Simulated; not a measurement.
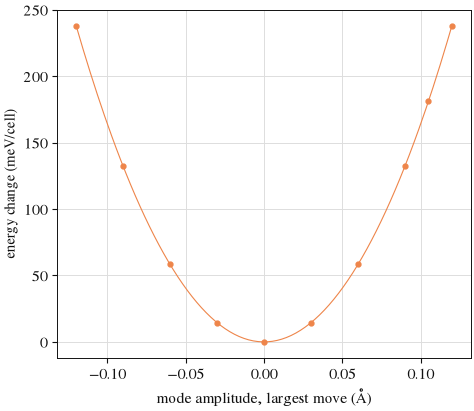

Plotted: energy change against mode amplitude for AlGaN₂, space group P3m1 (No. 156).

The given structure:
```xyz
8
Lattice="3.1434 0.0000 0.0000 -1.5717 2.7222 0.0000 0.0000 0.0000 10.1861" Properties=species:S:1:pos:R:3 pbc="T T T"
Al    0.0000    0.0000    5.0895
Al    0.0000    0.0000   10.1826
Ga    1.5717    0.9074    2.5328
Ga    1.5717    0.9074    7.6258
N     1.5717    0.9074    0.5715
N     1.5717    0.9074    5.6645
N     0.0000    0.0000    3.1963
N     0.0000    0.0000    8.2894
```

Displacement pattern for amplitude 1 (x, y, z for each atom, in the order of the cell):
```csv
atom,x,y,z
Al1,-0.50,0.00,0.00
Al2,0.00,0.00,0.00
Ga3,-0.01,0.00,0.00
Ga4,0.00,0.00,0.00
N5,0.01,0.00,0.00
N6,1.00,0.00,0.00
N7,0.09,0.00,0.00
N8,-0.06,0.00,0.00
```

How it was computed, with an electronic-structure code: a normal mode of the cell frozen into a crystal at growing amplitude, by plane-wave density functional theory with PAW datasets, free energies less that of the undisturbed cell, pressure positive in compression; scalar-relativistic. Level: r2SCAN, no spin polarisation.

| setting | value |
| --- | --- |
| wave cutoff | 500 eV |
| k mesh | 12×12×4 |
| occupations | Gaussian |
| smearing width | 0.05 eV |
| k shift | (0, 0, 0) (mesh steps) |
| start | relaxed |

The points at mode amplitude −0.09, −0.03, 0.06 and 0.12 follow from computed ones by symmetry.

From this curve and the settings, what does the calculation give for the force along the mode, pressure and gap on the k mesh at the same points?

The force along the mode falls from 4.08 eV/Å at mode amplitude −0.120 Å to −4.08 eV/Å at 0.120 Å, and changes sign near 0.000 Å. The pressure goes from 1.043 GPa at mode amplitude −0.120 Å to 1.043 GPa at 0.120 Å, not monotonically, with a low of 0.003 GPa at 0.000 Å. The gap on the k mesh stays open and runs from 3.365 eV at mode amplitude −0.120 Å to 3.365 eV at 0.120 Å, with its largest value, 3.395 eV, at 0.000 Å.

| mode amplitude, largest move (Å) | force along the mode (eV/Å) | pressure (GPa) | gap on the k mesh (eV) |
| --- | --- | --- | --- |
| −0.120 | 4.08 | 1.043 | 3.365 |
| −0.090 | 2.99 | 0.584 | 3.377 |
| −0.060 | 1.96 | 0.260 | 3.386 |
| −0.030 | 0.97 | 0.067 | 3.391 |
| 0.000 | 0.00 | 0.003 | 3.395 |
| 0.030 | −0.97 | 0.067 | 3.391 |
| 0.060 | −1.96 | 0.260 | 3.386 |
| 0.090 | −2.99 | 0.584 | 3.377 |
| 0.105 | −3.52 | 0.796 | 3.371 |
| 0.120 | −4.08 | 1.043 | 3.365 |

Timing: 6 of the runs behind this (r2SCAN single point; inputs of 8 atoms) took 23 to 74 s of wall time each (median 73 s), on 2 threads of Arm Neoverse V2. Launch command: `dft run input.yaml --threads 2 --pin off --max-ram 5120MiB --backend cpu --events-out ev --progress --plain --runs-dir out`. The hosts were shared, so the times are rough. The program was a development build.
